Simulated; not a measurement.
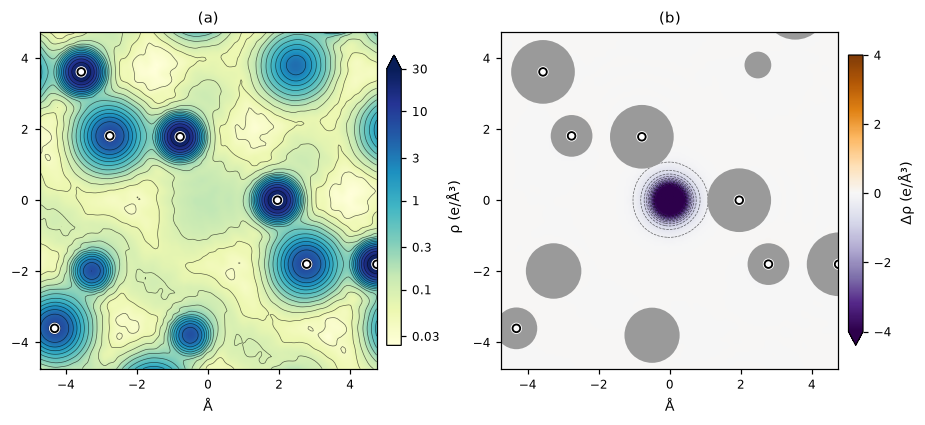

A point defect in MgO, in a 48-site supercell (relaxed): (a) valence pseudo-density and (b) its difference from the perfect crystal, on a plane through the defect site (centre) and two of its neighbours; periodic copies of the defect may show near the edges. Circles mark nuclei; grey discs cover the cores in (b).

Host space group P6_3mc; k mesh 2×2×2, Gaussian smearing of 0.05 eV; spin-polarised. The host cell comes from a database of computed structures, not from a measurement. Periodic copies of the defect are only 7.6 Å apart, so its states may overlap. The defect started at one place with small seeded moments; other sites and spin states weren't tried.

All numbers below come from an electronic-structure code, DFT PBE, scalar-relativistic, plane waves, PAW.

Which defect is it: interstitial Li, an oxygen vacancy or interstitial H?

An oxygen vacancy: the site holds no atom, and the density that its bonds or shells gave is missing. Counted by group (filled d shells left out), the cell holds 6 valence electrons fewer than the perfect one, and no moment.

Run times: 3 min (neutral defect) and 9.3 s (perfect supercell), on 4 threads of Arm Neoverse V2 (shared host).
